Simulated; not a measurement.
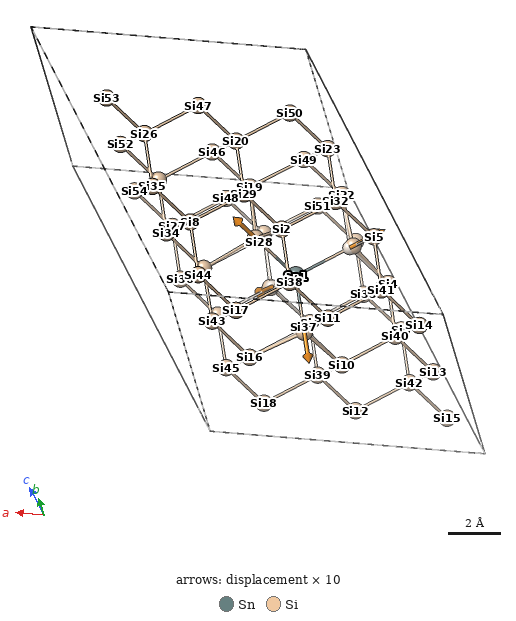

This is a relaxation of a defect cell of composition Si₅₃Sn. The starting structure is drawn faded, the final one solid; orange arrows show the displacements, magnified 10 times.

A ball-and-stick model of the cell of the calculation (origin shifted), seen from a free direction.

Method: DFT PBE, scalar-relativistic, plane waves, PAW. Settings: plane-wave cutoff 420 eV; k-point mesh 2 × 2 × 2; occupations gaussian; smearing width 0.02 eV; no spin polarisation; atoms relaxed in a fixed cell; force threshold 0.03 eV/Å; at most 40 steps.

**Atoms of which element are displaced furthest, and by how much?**

Silicon: up to 0.16 Å, against 0.00 Å for tin.

**What happened in the run?**

Over 3 geometry steps the energy falls by 0.760 eV per cell of the calculation. The largest force component goes from 1.5 to 0.011 eV/Å. The largest moves, 0.16 Å, are those of Si atoms. Sn stays in place. The cell stays as it was. Some distances before and after: Si–Sn 2.369 → 2.528 Å, Si–Si 2.369 → 2.342 Å. Bond angles that change, for instance: Si–Si–Si 109.5° → 105.8°, Sn–Si–Si 109.5° → 106.2°, Si–Si–Si 109.5° → 112.5°. The run took 65 s on 8 threads of AMD EPYC (Zen 3) (shared host), peak memory 3.4 GiB.
